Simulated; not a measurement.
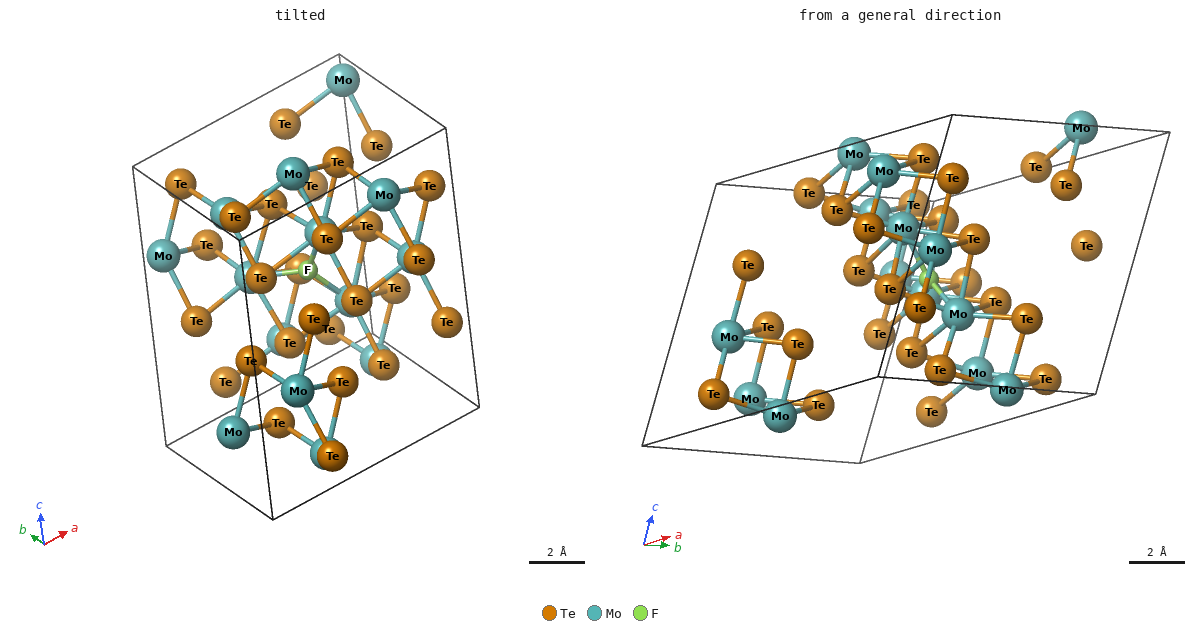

Drawn in the ball-and-stick manner and seen slightly off an axis and from a general direction. The frame is the supercell; atoms at its boundary are shown with their periodic copies. The host is Te2Mo, in a cell of 36 sites, and the cell carries a charge of -1.

Q: Which defect is modelled here, and what are its neighbours?

A: An interstitial fluorine atom. It is bonded to three Mo in a trigonal planar arrangement at about 2.2 Å. Some metal-metal contacts may not be counted.

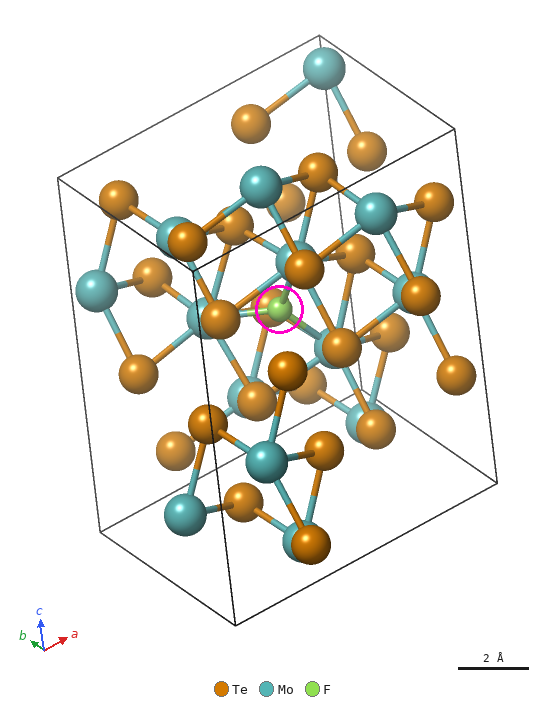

The same cell with a ring at the defect's site.

The atoms were relaxed in the host's cell with DFT PBE+D3(BJ), scalar-relativistic, plane waves, PAW.

The PBE+D3(BJ) relaxation behind this (37 atoms in its input) took 4.9 min on 4 threads of Arm Neoverse V2, with a peak memory of 5.5 GiB. The machine was shared, so the time is rough. The program was a development build.
